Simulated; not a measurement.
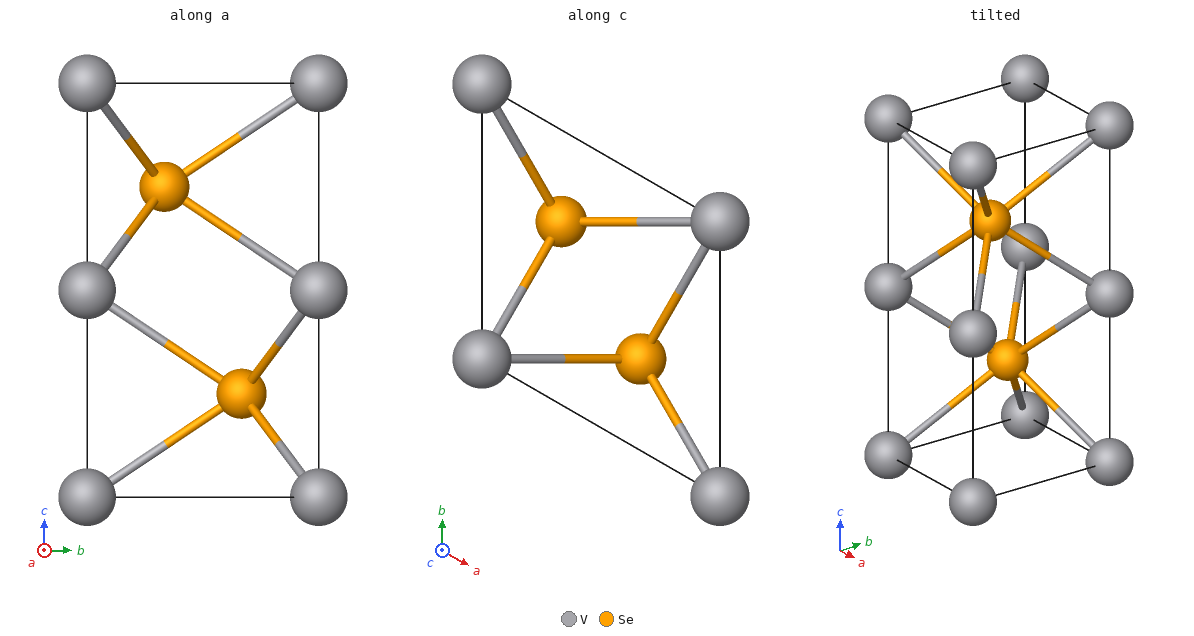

An orthographic ball-and-stick view of the structure, along the a axis, along the c axis and slightly off an axis. One conventional unit cell is framed, with atoms on its boundary repeated.

Edges and angles: a = 3.76 Å, b = 3.76 Å, c = 5.82 Å, α = 90.00°, β = 90.00°, γ = 120.00°.

The bonds drawn are Se–V up to 3.29 Å (cut-off distances).

> Determine the stoichiometry.

VSe. The cell holds 2 V, 2 Se, counting shared atoms by their share.

> Give the space group.

P6_3/mmc (No. 194), with V on 2a and Se on 2c.

> Give the prototype.

Nickel arsenide (NiAs) type.

> What does the coordination shell of Se look like?

Each Se has six V in a distorted trigonal prismatic arrangement at about 2.6 Å.

> Is the bonded network molecular, chain-like, layered or three-dimensional?

The bonds build a three-dimensional framework.

Source of the structure: a structure as deposited in the Crystallography Open Database. The geometry was optimised with the program, DFT PBE, scalar-relativistic, plane waves, PAW.

Cost: the PBE cell relaxation behind this (4 atoms in its input) took 2.4 min of wall time on one thread of Intel Xeon at 2.7 GHz, with a peak memory of 0.68 GiB. The host was shared, and the program was a development build.
